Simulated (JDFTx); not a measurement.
## Cu: single-point calculation at one volume of an equation of state

The run: single-point calculation at one volume of an equation of state of Cu (2 atoms in the cell). Method and program: Kohn-Sham DFT of a periodic cell, PBE, PseudoDojo-SR-PBE-0.5-standard, no spin polarisation (JDFTx 1.7.0 (patched build)).

The structure derives from a Materials Project entry. It belongs to a series of runs on one base structure; here: volume scaled by 1.02.

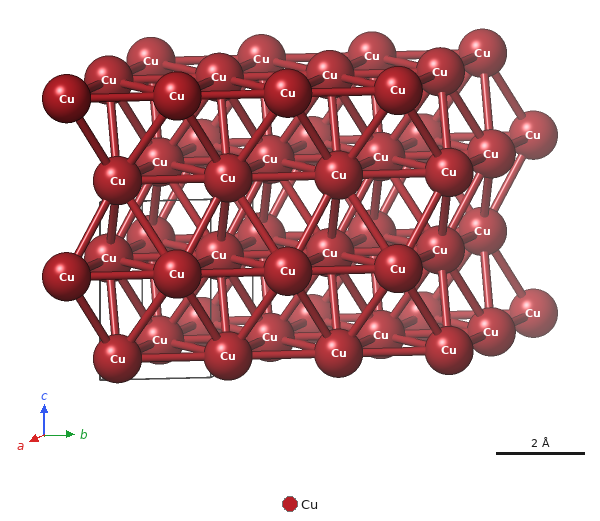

Fig. 1: The input geometry (ball-and-stick view of the cell of the calculation, repeated 3 × 4 × 2, seen slightly off an axis).

**Key numbers**

```json
{"quantity": "outcome", "value": "converged"}
{"quantity": "space group (tolerance 0.01 Å)", "value": "P6₃/mmc (194)"}
{"quantity": "electrons treated", "value": "38"}
{"quantity": "free energy", "value": "−10096.2958 eV"}
{"quantity": "Fermi energy", "value": "17.634 eV"}
{"quantity": "gap on the k-point mesh", "value": "none (metallic)"}
{"quantity": "pressure", "value": "3.79 GPa"}
{"quantity": "largest force (length of the vector)", "value": "under 0.001 eV/Å"}
{"quantity": "hardware", "value": "1 thread of Intel Xeon (Sapphire Rapids), 32 GiB of memory available, shared host"}
{"quantity": "wall time", "value": "79 s"}
{"quantity": "peak memory", "value": "0.24 GiB"}
```

**The input**
```
lattice \
    4.8204631708    -2.4102315854     0.0000000000 \
    0.0000000000     4.1746435640     0.0000000000 \
    0.0000000000     0.0000000000     7.8231021253
coords-type Lattice
ion Cu     0.6666666667     0.3333333333     0.7500000000 1
ion Cu     0.3333333333     0.6666666667     0.2500000000 1

ion-species pseudo/Cu.upf
elec-cutoff 46 368
elec-ex-corr gga-PBE
kpoint-folding 12 12 7
elec-smearing Fermi 0.0018374661
elec-n-bands 26
electronic-SCF nIterations 100 energyDiffThreshold 1e-09
electronic-minimize nIterations 30 energyDiffThreshold 1e-7
forces-output-coords Cartesian

dump-name run.$VAR
dump End Ecomponents EigStats BandEigs Kpoints Forces Stress ElecDensity Dtot KEdensity
```

Command:
```bash
jdftx -c 1 -i Cu.in -o Cu.out
```

**Output**
```
*************** JDFTx 1.7.0 (patched build) ***************

Input parsed successfully to the following command list (including defaults):
[... the input with its defaults ...]

---------- Setting up symmetries ----------

Found 24 point-group symmetries of the bravais lattice
Found 24 space-group symmetries with basis
Applied RMS atom displacement 2.7831e-10 bohrs to make symmetries exact.

---------- Initializing the Grid ----------
R =
[      4.82046     -2.41023            0  ]
[            0      4.17464            0  ]
[            0            0       7.8231  ]
unit cell volume = 157.43
G =
[    1.30344   0.752542         -0  ]
[          0    1.50508          0  ]
[          0         -0   0.803158  ]
Minimum fftbox size, Smin = [  44  44  68  ]
Chosen fftbox size, S = [  48  48  70  ]

---------- Initializing tighter grid for wavefunction operations ----------
R =
[      4.82046     -2.41023            0  ]
[            0      4.17464            0  ]
[            0            0       7.8231  ]
unit cell volume = 157.43
G =
[    1.30344   0.752542         -0  ]
[          0    1.50508          0  ]
[          0         -0   0.803158  ]
Minimum fftbox size, Smin = [  32  32  48  ]
Chosen fftbox size, S = [  32  32  48  ]

---------- Exchange Correlation functional ----------
Initalized PBE GGA exchange.
Initalized PBE GGA correlation.

---------- Setting up pseudopotentials ----------
Width of ionic core gaussian charges (only for fluid interactions / plotting) set to 0

Reading pseudopotential file 'pseudo/Cu.upf':
  'Cu' pseudopotential, 'PBE' functional
  Generated using ONCVPSP code by D. R. Hamann
  19 valence electrons, 4 orbitals, 6 projectors, 1001 radial grid points, with lMax = 2
    3S    l: 0   occupation:  2.0   eigenvalue: -4.215294
    3P    l: 1   occupation:  6.0   eigenvalue: -2.651240
    3D    l: 2   occupation: 10.0   eigenvalue: -0.185165
    4S    l: 0   occupation:  1.0   eigenvalue: -0.169411
  Core radius for overlap checks: 1.70 bohrs.

Initialized 1 species with 2 total atoms.

Folded 1 k-points by 12x12x7 to 1008 k-points.

---------- Setting up k-points, bands, fillings ----------
Reduced to 76 k-points under symmetry.
Computing the number of bands and number of electrons
Calculating initial fillings.
nElectrons:  38.000000   nBands: 26   nStates: 76

----- Setting up reduced wavefunction bases (one per k-point) -----
average nbasis = 2346.178 , ideal nbasis = 2345.945

---------- Setting up ewald sum ----------
Optimum gaussian width for ewald sums = 1.919114 bohr.
Real space sum over 1521 unit cells with max indices [  6  6  4  ]
Reciprocal space sum over 2057 terms with max indices [  5  5  8  ]

---------- Allocating electronic variables ----------
Initializing wave functions:  linear combination of atomic orbitals
Note: number of bands (26) exceeds available atomic orbitals (20)
Cu pseudo-atom occupations:   s ( 2 1 )  p ( 6 )  d ( 10 )
	FillingsUpdate:  mu: +0.610130142  nElectrons: 38.000000
LCAOMinimize: Iter:   0  F: -370.9093151473134071  |grad|_K:  3.108e-03  alpha:  1.000e+00
	FillingsUpdate:  mu: +0.667894771  nElectrons: 38.000000
LCAOMinimize: Iter:   1  F: -370.9968730903448204  |grad|_K:  5.953e-04  alpha:  4.724e-01  linmin:  2.893e-01  cgtest: -1.126e+00
LCAOMinimize: 	Bad step direction: g.d > 0.
[... 11 lines of inner loops ...]
LCAOMinimize: Iter:   6  F: -371.0008474648446395  |grad|_K:  1.843e-08  alpha:  9.806e-01  linmin:  4.919e-04  cgtest: -7.054e-03
	FillingsUpdate:  mu: +0.652627904  nElectrons: 38.000000
LCAOMinimize: Iter:   7  F: -371.0008474648537913  |grad|_K:  1.740e-09  alpha:  9.582e-01  linmin:  5.991e-02  cgtest: -5.736e-01
LCAOMinimize: Converged (|Delta F|<1.000000e-06 for 2 iters).

-------- Electronic minimization -----------
Will mix electronic density at each iteration.
	FillingsUpdate:  mu: +0.652627904  nElectrons: 38.000000
	FillingsUpdate:  mu: +0.644007400  nElectrons: 38.000000
SCF: Cycle:  0   F: -371.029667447558893   dF: -2.882e-02   |Residual|: 7.256e-02   |deigs|: 6.931e-02
	FillingsUpdate:  mu: +0.650512704  nElectrons: 38.000000
SCF: Cycle:  1   F: -371.031800521895832   dF: -2.133e-03   |Residual|: 2.252e-02   |deigs|: 1.356e-02
	FillingsUpdate:  mu: +0.648055013  nElectrons: 38.000000
SCF: Cycle:  2   F: -371.032007807544062   dF: -2.073e-04   |Residual|: 1.204e-02   |deigs|: 3.702e-03
	FillingsUpdate:  mu: +0.648151200  nElectrons: 38.000000
SCF: Cycle:  3   F: -371.032024654706220   dF: -1.685e-05   |Residual|: 1.698e-03   |deigs|: 7.958e-04
	FillingsUpdate:  mu: +0.647966727  nElectrons: 38.000000
SCF: Cycle:  4   F: -371.032024998519603   dF: -3.438e-07   |Residual|: 1.108e-03   |deigs|: 3.616e-04
	FillingsUpdate:  mu: +0.648041465  nElectrons: 38.000000
SCF: Cycle:  5   F: -371.032025644062855   dF: -6.455e-07   |Residual|: 6.254e-05   |deigs|: 1.848e-04
	FillingsUpdate:  mu: +0.648035741  nElectrons: 38.000000
SCF: Cycle:  6   F: -371.032025664370792   dF: -2.031e-08   |Residual|: 2.856e-05   |deigs|: 9.350e-05
	FillingsUpdate:  mu: +0.648033497  nElectrons: 38.000000
SCF: Cycle:  7   F: -371.032025667238656   dF: -2.868e-09   |Residual|: 1.921e-05   |deigs|: 7.628e-05
	FillingsUpdate:  mu: +0.648033133  nElectrons: 38.000000
SCF: Cycle:  8   F: -371.032025667845915   dF: -6.073e-10   |Residual|: 2.569e-05   |deigs|: 6.298e-05
	FillingsUpdate:  mu: +0.648034413  nElectrons: 38.000000
SCF: Cycle:  9   F: -371.032025668335223   dF: -4.893e-10   |Residual|: 2.135e-06   |deigs|: 5.838e-05
SCF: Converged (|Delta E|<1.000000e-09 for 2 iters).

Setting wave functions to eigenvectors of Hamiltonian

# Stress tensor in Cartesian coordinates [Eh/a0^3]:
[ -0.000124111            0            0  ]
[            0 -0.000124111            0  ]
[            0            0 -0.000137946  ]

# Ionic positions in lattice coordinates:
ion Cu   0.666666666666667   0.333333333333333   0.750000000000000 1
ion Cu   0.333333333333333   0.666666666666667   0.250000000000000 1

# Forces in Cartesian coordinates:
force Cu  -0.000000000000000  -0.000000000000000  -0.000000000000000 1
force Cu  -0.000000000000000  -0.000000000000000  -0.000000000000000 1

# Energy components:
   Eewald =     -243.2803285539166609
       EH =      112.3291280978559286
     Eloc =     -308.8997550151889868
      Enl =      -66.8400006243992806
      Exc =      -46.6593527778573218
 Exc_core =        8.1891250500677231
       KE =      174.1294629298066923
-------------------------------------
     Etot =     -371.0317208936320412
       TS =        0.0003047747031638
-------------------------------------
        F =     -371.0320256683352227

IonicMinimize: Iter:   0  F: -371.032025668335223  |grad|_K:       -nan
IonicMinimize: None of the convergence criteria satisfied after 0 iterations.

#--- Lowdin population analysis ---
# oxidation-state Cu +0.162 +0.162

Dumping 'run.eigStats' ...
	eMin: -3.489178 at state 0 ( [ +0.000000 +0.000000 +0.000000 ] spin 0 )
	HOMO: +0.647656 at state 29 ( [ +0.083333 +0.083333 +0.142857 ] spin 0 )
	mu  : +0.648034
	LUMO: +0.649157 at state 66 ( [ +0.250000 +0.250000 +0.285714 ] spin 0 )
	eMax: +1.592987 at state 4 ( [ +0.000000 +0.083333 +0.000000 ] spin 0 )
	HOMO-LUMO gap: +0.001501
	Optical gap  : +0.030778 at state 55 ( [ +0.166667 +0.250000 +0.428571 ] spin 0 )
Done!
```
